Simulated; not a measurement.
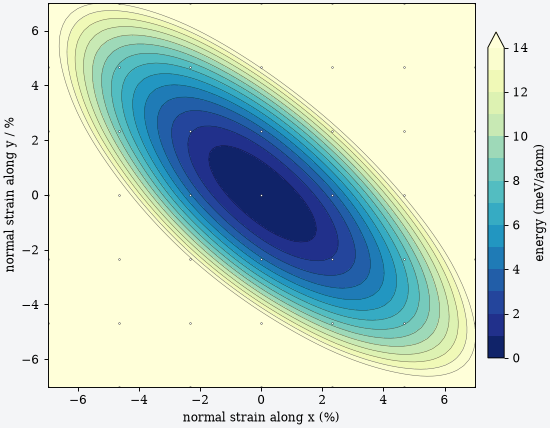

Ti (Fm-3m, No. 225; 1 atom in the cell). The energy is mapped over two homogeneous strains (x, y and z along the cube axes). The first coordinate is: normal strain along x; the second: normal strain along y. Nothing is relaxed (symmetry fixes all fractional coordinates). The grid has 7 × 7 points; 28 points were computed and 21 follow by symmetry. Energies: meV/atom, counted from the lowest grid point. The calculation used DFT PBE, scalar-relativistic, plane waves, PAW. Settings: cutoff 520 eV, k-mesh 18×18×18, gaussian smearing 0.15 eV, no spin polarisation.

The picture shows filled contours, dots at the grid points, one colour for all values above the top of the scale. Between grid points the surface is interpolated.

**Where is the minimum, and how stiff is the crystal against these two strains (in GPa)?**

The interpolated minimum is at 0.0 % and 0.0 %. Divided by the cell volume of 17.4 Å³, the second derivatives of the energy there are about 132 GPa along the first strain and 132 GPa along the second, with a cross term of about 95.5 GPa (clamped ions). Round the minimum the valley is strongly tilted: raising normal strain along x shifts the best value of normal strain along y downwards (coupling k₁₂/√(k₁₁k₂₂) about 0.7).

PAW datasets: the set soft_1.

The run behind this took 7.8 min of wall time on one thread of Arm Neoverse N1. The command was `dft run input.yaml --threads 1 --pin off --max-ram 2048MiB --backend cpu --events-out ev --progress --plain --runs-dir out`. The host was shared, so the time is rough. The program was a development build.
